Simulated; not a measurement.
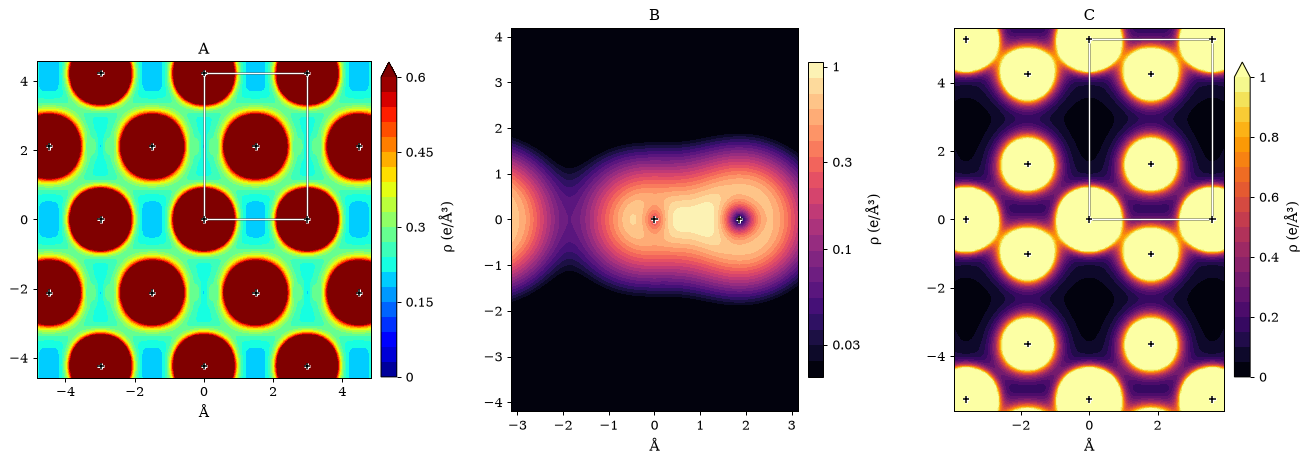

The valence charge density (pseudo) of 3 systems, each on a plane through atoms (crosses mark nuclei in the plane).

Level of theory: DFT PBE, scalar-relativistic, plane waves, PAW.

System 1: TiCo, the (110) plane of the conventional cell. Space group Pm-3m; a cell that goes back to a database of computed crystals (as listed there, or changed since), not necessarily the ambient phase; spin-polarised.

```yaml
crystal:
  lattice:
    - [2.98611, 0.00000, 0.00000]
    - [0.00000, 2.98611, 0.00000]
    - [0.00000, 0.00000, 2.98611]
  atoms:
    - { symbol: Ti, position: [0.00000, 0.00000, 0.00000] }
    - { symbol: Co, position: [0.50000, 0.50000, 0.50000] }
```

System 2: BP (slab), the (110) plane of the calculation cell, a cut from vacuum to vacuum. 

```
B P
1.0
     3.21400    0.00000    0.00000
    -1.60700    2.78340    0.00000
     0.00000    0.00000   23.80000
B P
1 1
Direct
  0.33333 0.66667 0.37815
  0.66667 0.33333 0.37815
```

System 3: HfO2, the (100) plane of the conventional cell. Space group P4₂/nmc; a cell that goes back to a database of computed crystals (as listed there, or changed since), not necessarily the ambient phase.

```
CELL_PARAMETERS angstrom
3.60430 0.00000 0.00000
0.00000 3.60430 0.00000
0.00000 0.00000 5.26397
ATOMIC_POSITIONS crystal
Hf 0.50000 0.50000 0.50000
Hf 0.00000 0.00000 0.00000
O 0.00000 0.50000 0.69325
O 0.50000 0.00000 0.80675
O 0.50000 0.00000 0.30675
O 0.00000 0.50000 0.19325
```

Match each panel to its system.

Panel A is system 1, TiCo: the plane holds Ti and Co. Ti–Co (2.59 Å): ρ at the midpoint is about 0.29 e/Å³. Panel B is system 2, BP: the plane holds B and P. B–P (1.86 Å): ρ at the midpoint is about 1 e/Å³. Panel C is system 3, HfO2: the plane holds Hf and O. Hf–O (2.07 Å): ρ at the midpoint is about 0.81 e/Å³.

Wall times: PBE cell relaxation (2 atoms), 11 s on 4 threads; PBE single point (2 runs, 2 to 6 atoms), 19 to 80 s each on one thread. They ran on Arm Neoverse V2 or Intel Xeon Platinum 8375C (Ice Lake). Launch command of the longest: `dft run input.yaml --threads 1 --pin off --max-ram 2560MiB --backend cpu --events-out ev --progress --plain --runs-dir out`. The times give a sense of scale, and aren't a controlled comparison. The hosts were shared, so the times are rough. The program was a development build.
